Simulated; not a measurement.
Geometry relaxation, with input and output: Al2Cu (part 2 of 2)

Al2Cu (slab, 18 atoms in the cell); DFT r2SCAN, scalar-relativistic, plane waves, PAW, no spin polarisation; cutoff 500 eV, 9×6×1 k-mesh, Gaussian smearing of 0.1 eV. The structure derives from a Materials Project entry. It belongs to a series of runs on one base structure; here: (1 0 0) slab, atoms relaxed.

Geometry of the input (Å; fractional positions):
```
4.0547  0.0000  0.0000
0.0000  5.7340  0.0000
0.0000  0.0000  25.1368
Al 0.0000  0.2500  0.2984
Al 0.0000  0.7500  0.2984
Cu 0.5000  0.0000  0.2984
Al 0.5000  0.7500  0.3790
Al 0.5000  0.2500  0.3790
Cu 0.0000  0.5000  0.3790
Al 0.0000  0.2500  0.4597
Al 0.0000  0.7500  0.4597
Cu 0.5000  0.0000  0.4597
Al 0.5000  0.7500  0.5403
Al 0.5000  0.2500  0.5403
Cu 0.0000  0.5000  0.5403
Al 0.0000  0.2500  0.6210
Al 0.0000  0.7500  0.6210
Cu 0.5000  0.0000  0.6210
Al 0.5000  0.7500  0.7016
Al 0.5000  0.2500  0.7016
Cu 0.0000  0.5000  0.7016
```

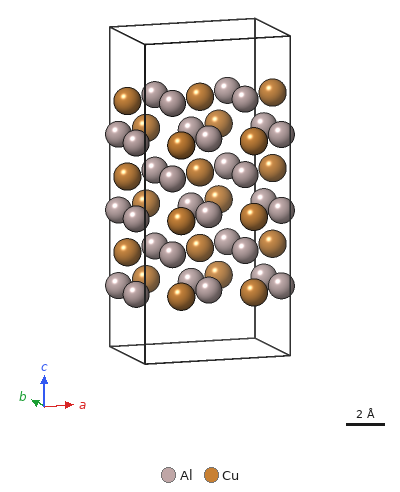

Fig. 1: The geometry at step 2 of the log (spheres-only view of the 2 × 1 repeat of the cell, with the vacuum cut short, seen slightly off an axis).

```
WARN: The output density's exchange-correlation potential varies sharply where the density is thin. Do not read a vacuum level from v_tot or v_xc, or from such a field of the output density. On a cell that repeats whose density bears no net charge and no dipole along the vacuum's axis use v_es (v_loc + v_h of the components); under efield.dipole_correction with no amplitude use v_es + v_field, which holds any external_charges[].barrier, or the levels of the report's work_function block, which leave it out; under a non-zero efield.amplitude the vacuum is tilted and has no level; on a cell that repeats and bears such a dipole with no correction it is tilted too, and efield.dipole_correction with no amplitude gives each side of its ramp a level where efield: is served; in a cell that repeats whose density bears a net charge (total_charge, or a fill off its count) it is curved and has none; of a slab under crystal.periodic whose density bears no net charge use v_es, which has a level on each side, short of where the two are joined; of another it falls or rises all the way out and has none; of a slab beside external_charges read slab_vacuum_level instead, which it has where they leave it neutral. The grid or the basis barely resolves most such structure, and the values can differ between equally converged runs; as a rule a tighter scf.convergence.dr2_threshold does not remove it. Where the density itself ripples (under the LDA too) a higher basis.ecutwfc lessens it. The files hold the spikes' plane waves up to the density's cutoff. Files: v_tot_of_output_density and the like, and their columns of v_z.tsv (output.write_potential); v_xc_of_output_density and the like, and their columns of v_comp_z.tsv (output.write_potential_components). Measured: with its Gaussian average of σ = 0.25 Å subtracted twice, the exchange-correlation potential is over 0.1 eV at 4208 of the grid points where the equally averaged density (valence and model cores) is under 1e-3 e/Å³, and 2.63 eV at the most among them, at an averaged density of 2.5e-8 e/Å³. The input density's (outcome.potential() and, of a run that writes arrays, v_tot and v_xc) is over 0.1 eV, so measured, at 395 points of its own thin density, 0.408 eV at the most. See output.write_potential in the manual, Limitations
SCF converged after 3 iterations
Free energy (F): -46271.939368 eV
Harris-Foulkes:  -46271.939368 eV  (|F-HF|=1.35e-9)
Internal energy: -46271.906547 eV  (E = F + TS)
E sigma→0 (E₀):  -46271.922958 eV
Entropy (-TS):   -0.032821 eV (-1.823 meV/atom)
Fermi energy:    2.162803 eV
Dipole field:    D = 0.000000 V/Å  (p = 0.000001 e·Å, saw-weighted, corrected)
Work function:   Φ+ = 4.6427 eV   Φ− = 4.6427 eV
Levels:          The Fermi level and band energies are counted from a zero that moves with the ramp; work functions are not
--- Per-component energies (eV) ---
  E_band       = -4147.587023
  E_kinetic    = 2068.266895
  E_local      = -135169.573203  (includes V_loc(G=0)·N_el)
  E_nonlocal   = 2440.379186
  E_hartree    = 65241.324992
  E_xc         = -943.396698
  E_vxc        = -1126.763540  (∫ρ·V_xc dr)
  E_paw        = -15706.512406  (= ΣΔE_a)
  E_vpaw       = -2915.058796  (= ΣTr[D̂ρ^β])
  E_aug_tail   = 0.000877  (compensation charges beyond the density's cutoff)
  E_vtau       = 72.517777  (kinetic-family band-sum trace: ∫τ·v_τ [+ j·A + Jᵃ·Aᵃ] dr)
  E_efield     = 0.000000  (sawtooth field / dipole correction)
  E_vefield    = 0.000000  (∫n·V_field dr)
  E_ewald      = 35800.131755
  E_core_change = -2.527944  (= ΣΔE_core)
  E_smearing   = -0.032821  (= −TS)
  E_closure    = -0.000000  (closes the sum)
  Σ components = -46271.939368   (vs F -46271.939368, Δ=0.00e0)
--- Forces (eV/Å), atoms counted from 1 ---
  atom   1  Al     0.00000000    -0.00160147    -0.00440456
  atom   2  Al     0.00000000     0.00160147    -0.00440456
  atom   3  Cu     0.00000000     0.00000000     0.00825716
  atom   4  Al     0.00000000    -0.00133061    -0.00181386
  atom   5  Al     0.00000000     0.00133061    -0.00181386
  atom   6  Cu     0.00000000     0.00000000     0.00132421
  atom   7  Al     0.00000000    -0.00015290     0.00032436
  atom   8  Al     0.00000000     0.00015290     0.00032436
  atom   9  Cu     0.00000000     0.00000000     0.00712868
  atom  10  Al     0.00000000     0.00001215    -0.00038684
  atom  11  Al     0.00000000    -0.00001215    -0.00038684
  atom  12  Cu     0.00000000     0.00000000    -0.00711623
  atom  13  Al     0.00000000    -0.00140809     0.00187342
  atom  14  Al     0.00000000     0.00140809     0.00187342
  atom  15  Cu     0.00000000     0.00000000    -0.00132320
  atom  16  Al     0.00000000    -0.00159826     0.00438886
  atom  17  Al     0.00000000     0.00159826     0.00438886
  atom  18  Cu     0.00000000     0.00000000    -0.00823272
  max |Σ_I F_I| component: 6.61e-7 eV/Å
--- Band table (eV; the first three rows and the last of 20) ---
  k-point 0: bands = ["-115.5851", "-115.5850", "-115.5501", "-115.5501", "-114.9877", "-114.9877", "-71.3795", "-71.3794", "-71.3757", "-71.3756", "-71.3676", "-71.3675", "-71.3461", "-71.3461", "-71.3449", "-71.3449", "-71.3364", "-71.3364", "-70.8538", "-70.8538", "-70.8001", "-70.8001", "-70.7251", "-70.7250", "-8.4189", "-7.7530", "-6.6841", "-5.2964", "-4.1106", "-3.9730", "-3.8447", "-3.6951", "-3.2172", "-3.1440", "-3.0454", "-2.8423", "-2.6172", "-2.5623", "-2.5058", "-2.4915", "-2.3507", "-2.3458", "-2.2971", "-2.1792", "-2.0476", "-2.0265", "-2.0192", "-1.9667", "-1.9646", "-1.9098", "-1.8793", "-1.8351", "-1.7477", "-1.6962", "-1.6958", "-1.6220", "-1.5553", "-1.5393", "-1.4697", "-1.3849", "-1.3693", "-1.2184", "-0.8493", "-0.8282", "-0.8167", "0.1077", "0.1848", "0.2529", "0.3102", "0.7194", "1.0451", "1.8360", "1.9756", "2.1178", "3.3848", "3.4710", "3.7143", "3.9781", "3.9944", "4.7499", "4.7783", "4.8829", "5.2311", "5.4768", "5.5546", "5.8098", "5.9339", "5.9576", "6.1706", "6.4200", "6.7236", "6.9456", "7.1871"]
  k-point 1: bands = ["-115.5851", "-115.5850", "-115.5501", "-115.5501", "-114.9877", "-114.9877", "-71.3795", "-71.3794", "-71.3757", "-71.3756", "-71.3676", "-71.3675", "-71.3461", "-71.3461", "-71.3449", "-71.3449", "-71.3364", "-71.3364", "-70.8538", "-70.8538", "-70.8001", "-70.8001", "-70.7251", "-70.7250", "-8.2875", "-7.6247", "-6.5658", "-5.2834", "-5.1894", "-4.7420", "-3.6693", "-3.6042", "-3.1060", "-3.0033", "-2.8339", "-2.6493", "-2.6036", "-2.5174", "-2.4785", "-2.4614", "-2.3580", "-2.3075", "-2.2870", "-2.2339", "-2.1294", "-1.9836", "-1.9825", "-1.9712", "-1.9472", "-1.9107", "-1.8933", "-1.8645", "-1.7103", "-1.7068", "-1.6947", "-1.6903", "-1.5211", "-1.5089", "-1.3691", "-1.3614", "-1.2827", "-1.2620", "-1.2517", "-0.8115", "-0.3212", "0.1805", "0.3520", "0.4932", "0.7475", "0.8615", "1.1917", "1.5849", "2.2183", "2.7055", "3.1978", "3.4452", "3.4745", "3.9959", "4.0893", "4.1820", "4.2580", "4.5313", "4.8881", "4.9883", "5.9786", "6.1286", "6.1569", "6.2716", "6.4147", "6.7169", "6.8414", "6.8544", "6.8917"]
  k-point 2: bands = ["-115.5851", "-115.5850", "-115.5501", "-115.5501", "-114.9877", "-114.9877", "-71.3795", "-71.3794", "-71.3757", "-71.3756", "-71.3676", "-71.3675", "-71.3461", "-71.3461", "-71.3449", "-71.3449", "-71.3364", "-71.3364", "-70.8538", "-70.8538", "-70.8001", "-70.8001", "-70.7251", "-70.7250", "-7.8952", "-7.2430", "-6.3568", "-6.2274", "-5.7462", "-5.2080", "-4.2063", "-3.5338", "-3.2837", "-2.9721", "-2.7854", "-2.6255", "-2.4375", "-2.4318", "-2.4189", "-2.3769", "-2.3749", "-2.3095", "-2.2564", "-2.2470", "-2.2215", "-2.0424", "-1.9722", "-1.9649", "-1.9637", "-1.9257", "-1.9242", "-1.8806", "-1.7084", "-1.7049", "-1.6986", "-1.5478", "-1.4959", "-1.4839", "-1.4002", "-1.3725", "-1.3481", "-1.3468", "-1.1560", "-0.3048", "-0.2104", "0.8612", "0.9702", "1.0026", "1.2464", "1.6154", "1.7499", "1.8090", "2.4860", "2.7580", "2.9247", "3.0726", "3.2392", "3.3582", "3.7691", "3.8256", "3.8457", "4.3983", "5.1605", "5.2325", "5.2901", "5.6777", "6.0348", "6.0662", "6.3012", "6.6126", "6.6175", "6.6604", "6.6949"]
  k-point 19: bands = ["-115.5851", "-115.5850", "-115.5501", "-115.5501", "-114.9877", "-114.9877", "-71.3795", "-71.3794", "-71.3758", "-71.3757", "-71.3676", "-71.3675", "-71.3461", "-71.3461", "-71.3449", "-71.3449", "-71.3365", "-71.3365", "-70.8539", "-70.8539", "-70.8001", "-70.8001", "-70.7250", "-70.7250", "-5.6359", "-5.6358", "-4.9826", "-4.9825", "-4.3283", "-4.3282", "-4.0272", "-4.0272", "-3.8616", "-3.8616", "-3.3982", "-3.3982", "-2.6681", "-2.6680", "-2.4534", "-2.4534", "-2.3978", "-2.3978", "-2.3179", "-2.3179", "-2.0987", "-2.0987", "-1.9324", "-1.9324", "-1.9140", "-1.9140", "-1.8922", "-1.8922", "-1.8112", "-1.8112", "-1.7920", "-1.7920", "-1.6492", "-1.6492", "-1.5549", "-1.5549", "-1.4818", "-1.4818", "-1.3525", "-1.3525", "-1.2894", "-1.2894", "-0.9955", "-0.9955", "0.1502", "0.1502", "0.3661", "0.3661", "1.3390", "1.3390", "2.2519", "2.2519", "2.8079", "2.8079", "3.6728", "3.6728", "5.0501", "5.0501", "5.4449", "5.4449", "5.7640", "5.7640", "6.1838", "6.1838", "6.3670", "6.3670", "6.4716", "6.4716", "6.8743"]
--- Relaxed structure (3 steps of the walk, 3 accepted, 0 SCFs on fresh bases) ---
  F+E_penalty+E_count = -46271.93936788 eV   max|allowed force component| = 8.242e-3 eV/Å
  atoms:
    - { symbol: Al, position: [-4.123136087203182e-38, 0.2504895430536485, 0.29880803880285955] }
    - { symbol: Al, position: [-4.123136087203182e-38, 0.7495104569463514, 0.29880803880285955] }
    - { symbol: Cu, position: [0.5, 2.100931857794918e-21, 0.29873665925081977] }
    - { symbol: Al, position: [0.5, 0.7505571088751123, 0.3783538897404147] }
    - { symbol: Al, position: [0.5, 0.24944289112488757, 0.3783538897404147] }
    - { symbol: Cu, position: [-4.123136087203182e-38, 0.5, 0.3790637098720877] }
    - { symbol: Al, position: [-4.123136087203182e-38, 0.24985354588690084, 0.4595317892725583] }
    - { symbol: Al, position: [-4.123136087203182e-38, 0.7501464541130992, 0.4595317892725583] }
    - { symbol: Cu, position: [0.5, 2.100931857794918e-21, 0.45970280271856706] }
    - { symbol: Al, position: [0.5, 0.7498506690166705, 0.5404685998201598] }
    - { symbol: Al, position: [0.5, 0.2501493309833295, 0.5404685998201598] }
    - { symbol: Cu, position: [-4.123136087203182e-38, 0.5, 0.5402973189372908] }
    - { symbol: Al, position: [-4.123136087203182e-38, 0.25055830534780155, 0.6216458268956322] }
    - { symbol: Al, position: [-4.123136087203182e-38, 0.7494416946521985, 0.6216458268956322] }
    - { symbol: Cu, position: [0.5, 2.100931857794918e-21, 0.620936270407506] }
    - { symbol: Al, position: [0.5, 0.75048926276047, 0.701191927086958] }
    - { symbol: Al, position: [0.5, 0.24951073723953, 0.701191927086958] }
    - { symbol: Cu, position: [-4.123136087203182e-38, 0.5, 0.701263095576563] }
```

**Trajectory as extended XYZ (Å, eV, eV/Å), 3 frames, from step=1 to step=3**
```
18
Lattice="4.0547 0.0000 0.0000 0.0000 5.7340 0.0000 0.0000 0.0000 25.1368" Properties=species:S:1:pos:R:3:forces:R:3 step=1 energy=-46271.93164
Al    0.0000    1.4335    7.5000    0.0000   0.0367   0.0571
Al    0.0000    4.3005    7.5000    0.0000  -0.0367   0.0571
Cu    2.0274    0.0000    7.5000    0.0000   0.0000   0.1112
Al    2.0274    4.3005    9.5274    0.0000   0.0363  -0.1418
Al    2.0274    1.4335    9.5274    0.0000  -0.0363  -0.1418
Cu    0.0000    2.8670    9.5274    0.0000   0.0000  -0.0191
Al    0.0000    1.4335   11.5547    0.0000  -0.0070  -0.0145
Al    0.0000    4.3005   11.5547    0.0000   0.0070  -0.0145
Cu    2.0274    0.0000   11.5547    0.0000   0.0000   0.0424
Al    2.0274    4.3005   13.5821    0.0000  -0.0069   0.0144
Al    2.0274    1.4335   13.5821    0.0000   0.0069   0.0144
Cu    0.0000    2.8670   13.5821    0.0000   0.0000  -0.0423
Al    0.0000    1.4335   15.6094    0.0000   0.0362   0.1418
Al    0.0000    4.3005   15.6094    0.0000  -0.0362   0.1418
Cu    2.0274    0.0000   15.6094    0.0000   0.0000   0.0191
Al    2.0274    4.3005   17.6368    0.0000   0.0367  -0.0571
Al    2.0274    1.4335   17.6368    0.0000  -0.0367  -0.0571
Cu    0.0000    2.8670   17.6368    0.0000   0.0000  -0.1112
18
Lattice="4.0547 0.0000 0.0000 0.0000 5.7340 0.0000 0.0000 0.0000 25.1368" Properties=species:S:1:pos:R:3:forces:R:3 step=2 energy=-46271.93778
Al    0.0000    1.4352    7.5070    0.0000   0.0138   0.0161
Al    0.0000    4.2988    7.5070    0.0000  -0.0138   0.0161
Cu    2.0274    0.0000    7.5015    0.0000   0.0000   0.0663
Al    2.0274    4.3024    9.5161    0.0000   0.0168  -0.0598
Al    2.0274    1.4316    9.5161    0.0000  -0.0168  -0.0598
Cu    0.0000    2.8670    9.5281    0.0000   0.0000  -0.0063
Al    0.0000    1.4332   11.5535    0.0000  -0.0019  -0.0113
Al    0.0000    4.3008   11.5535    0.0000   0.0019  -0.0113
Cu    2.0274    0.0000   11.5528    0.0000   0.0000   0.0334
Al    2.0274    4.3002   13.5833    0.0000  -0.0020   0.0113
Al    2.0274    1.4338   13.5833    0.0000   0.0020   0.0113
Cu    0.0000    2.8670   13.5840    0.0000   0.0000  -0.0335
Al    0.0000    1.4354   15.6207    0.0000   0.0168   0.0598
Al    0.0000    4.2986   15.6207    0.0000  -0.0168   0.0598
Cu    2.0274    0.0000   15.6087    0.0000   0.0000   0.0063
Al    2.0274    4.3022   17.6298    0.0000   0.0138  -0.0161
Al    2.0274    1.4318   17.6298    0.0000  -0.0138  -0.0161
Cu    0.0000    2.8670   17.6353    0.0000   0.0000  -0.0664
18
Lattice="4.0547 0.0000 0.0000 0.0000 5.7340 0.0000 0.0000 0.0000 25.1368" Properties=species:S:1:pos:R:3:forces:R:3 step=3 energy=-46271.93937
Al    0.0000    1.4363    7.5111    0.0000  -0.0016  -0.0044
Al    0.0000    4.2977    7.5111    0.0000   0.0016  -0.0044
Cu    2.0274    0.0000    7.5093    0.0000   0.0000   0.0082
Al    2.0274    4.3037    9.5106    0.0000  -0.0013  -0.0018
Al    2.0274    1.4303    9.5106    0.0000   0.0013  -0.0018
Cu    0.0000    2.8670    9.5284    0.0000   0.0000   0.0013
Al    0.0000    1.4327   11.5512    0.0000  -0.0002   0.0003
Al    0.0000    4.3013   11.5512    0.0000   0.0002   0.0003
Cu    2.0274    0.0000   11.5555    0.0000   0.0000   0.0071
Al    2.0274    4.2996   13.5856    0.0000   0.0000  -0.0004
Al    2.0274    1.4344   13.5856    0.0000   0.0000  -0.0004
Cu    0.0000    2.8670   13.5813    0.0000   0.0000  -0.0071
Al    0.0000    1.4367   15.6262    0.0000  -0.0014   0.0019
Al    0.0000    4.2973   15.6262    0.0000   0.0014   0.0019
Cu    2.0274    0.0000   15.6083    0.0000   0.0000  -0.0013
Al    2.0274    4.3033   17.6257    0.0000  -0.0016   0.0044
Al    2.0274    1.4307   17.6257    0.0000   0.0016   0.0044
Cu    0.0000    2.8670   17.6275    0.0000   0.0000  -0.0082
```

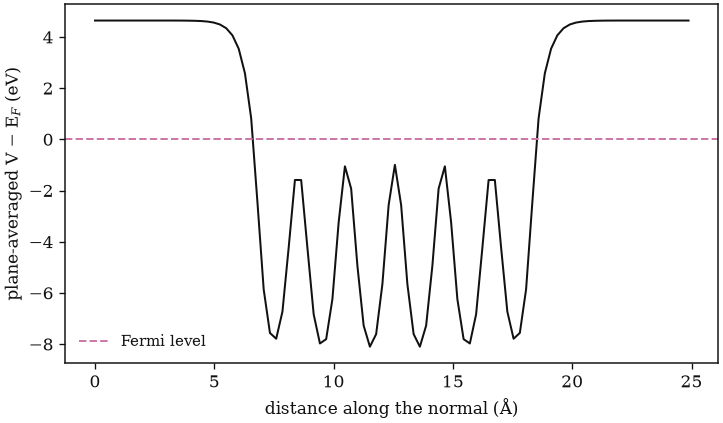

Fig. 2: Plane average of the electrostatic potential energy of an electron across the cell, from the Fermi level. The vacuum level lies 4.64 eV above the Fermi level.

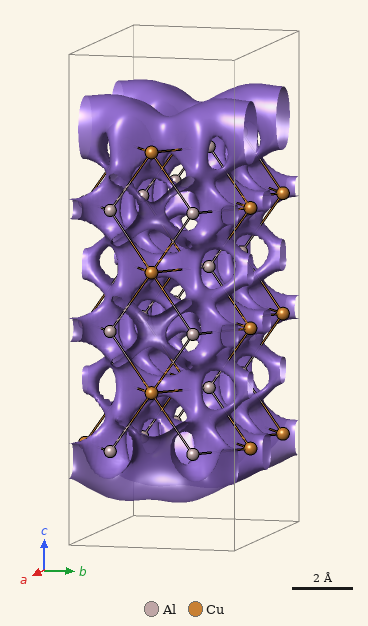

Fig. 3: Isosurface of the electron localisation function at 0.6 (purple), seen slightly off an axis. Only the valence region is drawn (cores and ρ < 0.01 e/Å³ removed). Sticks mark near contacts. Values along some short contacts: Al–Cu (2.46 Å): the ELF peaks at about 0.65 between the atoms. The fields are those of the smooth PAW valence density.

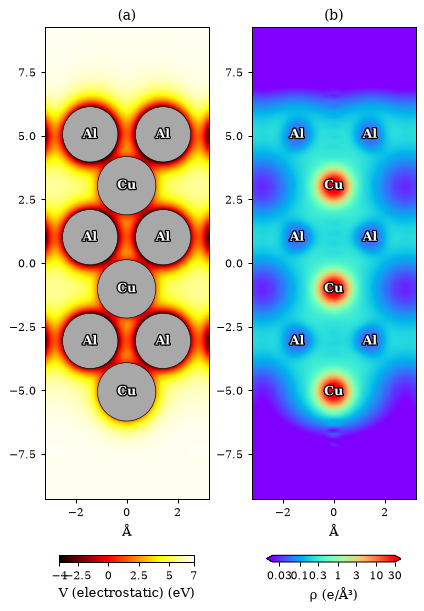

Fig. 4: (a) electrostatic potential energy of an electron; (b) valence charge density (pseudo) on the (100) plane of the calculation cell, a cut from vacuum to vacuum. Grey discs, where drawn, cover atomic cores. Al–Cu (2.46 Å): the density is about 0.33 e/Å³ at the midpoint. The density dies away to nearly zero in the vacuum.

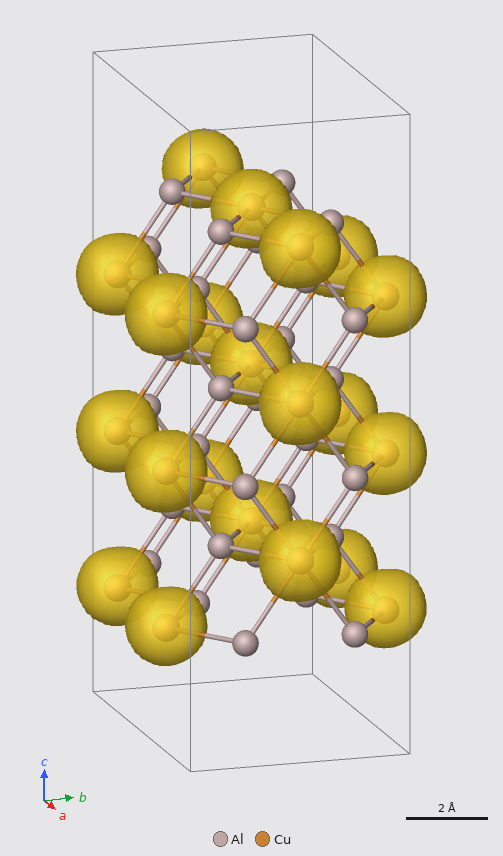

Fig. 5: Isosurface of the valence electron density at 0.4 e/Å³ (yellow), seen slightly off an axis. Sticks mark near contacts. At this value the density breaks into separate islands; it holds about 70 % of the electrons treated as valence (semicore included). It is pinched off along the Al–Cu (2.46 Å) contacts. On the grid the lowest density along these lines, outside the cores, is 0.27 e/Å³ (Al–Cu, 2.46 Å).

**Key numbers**

```tsv
quantity	value
outcome	converged
electrons treated	150
free energy	−46271.9394 eV
work function, top face	4.64 eV
work function, bottom face	4.64 eV
Fermi energy	2.163 eV
gap on the k-point mesh	none (metallic)
final volume	584.42 Å³
work function (upper face)	4.64 eV
largest force (length of the vector) at the end	0.008 eV/Å
hardware	2 threads of Intel Xeon @ 2.90GHz (Ice Lake), 192 GiB of memory available, shared host
wall time	7.1 min (CPU time 14 min)
peak memory	2.9 GiB
```

**Notes**

Warnings of the run: the exchange-correlation potential is rough where the density is thin.
